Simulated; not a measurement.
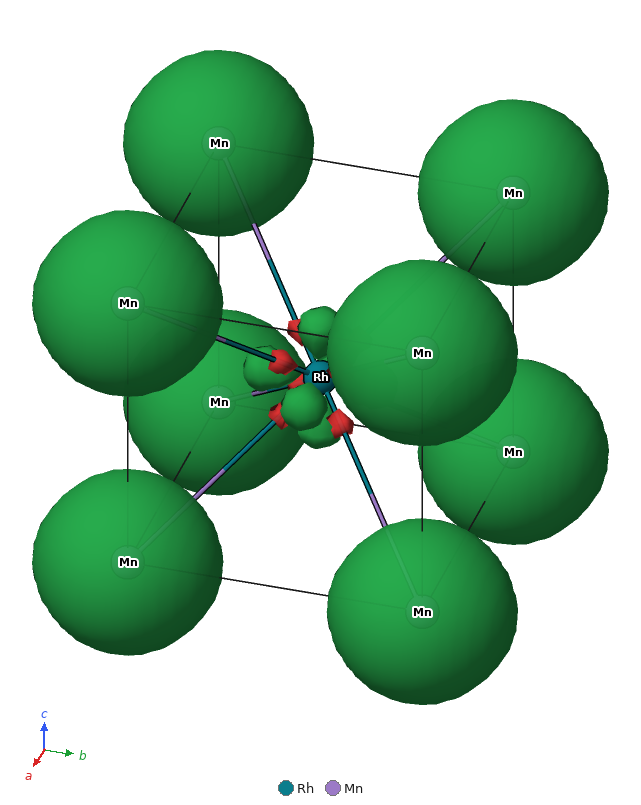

MnRh. Isosurfaces of the magnetisation density (up minus down) at +0.2 (green) and −0.2 e/Å³ (red), seen at an oblique angle. Sticks mark near contacts.

Space group Pm-3m; spin-polarised.

Method: Kohn-Sham DFT of a periodic cell, PBE0, built-in PAW.

In a PAW calculation such maps are meaningful between the atoms, not at the nuclei.

```
CELL_PARAMETERS angstrom
3.03945 0.00000 0.00000
0.00000 3.03945 0.00000
0.00000 0.00000 3.03945
ATOMIC_POSITIONS crystal
Rh 0.50000 0.50000 0.50000
Mn 0.00000 0.00000 0.00000
```

Describe the spin distribution.

Answer. The spin density sits on Mn: +4.0 μB in one cell of 2 atoms: parallel moments, as they must be, since the calculation's own cell holds one magnetic site. The cell of the calculation (2 atoms) carries 4.0 μB of net spin moment.

Timing: the PBE0 cell relaxation behind this (2 atoms in its input) needed 74 s of wall time on one NVIDIA H100 GPU, with 2 threads of AMD EPYC 7R13 (Zen 3). The host was shared with other jobs. The program was a development build.
